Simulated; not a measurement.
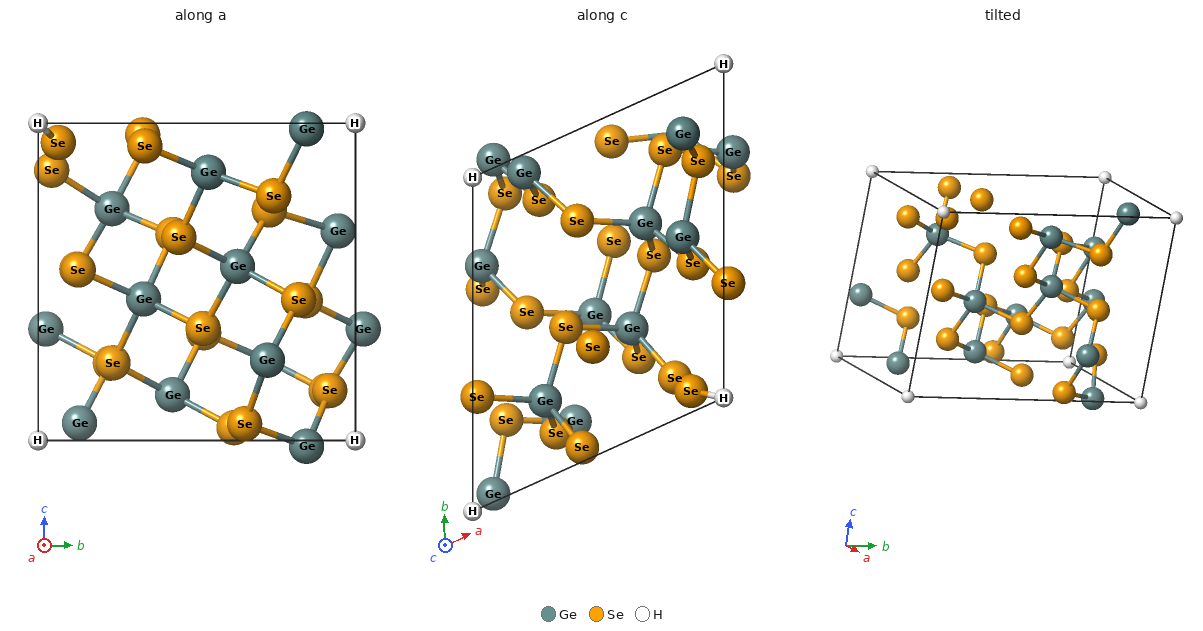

View along the a axis, along the c axis and slightly off an axis, drawn as a ball-and-stick model. The wireframe shows the simulation cell.

Formula: Ge₁₀HSe₂₀. There is no symmetry operation other than the lattice translations (P1). The cell has 31 atoms, namely 10 Ge, 1 H, 20 Se. About every H there is one Se. The bonds build a three-dimensional framework.

The initial geometry was a structure listed in the Materials Project, repeated into a supercell with a point defect put in. The atoms were relaxed in a fixed cell with the program, DFT PBE, scalar-relativistic, plane waves, PAW.

The PBE relaxation behind this took 8.7 min of wall time on 4 threads of Intel Xeon Platinum 8259CL (Skylake/Cascade Lake). Shared host; development build.
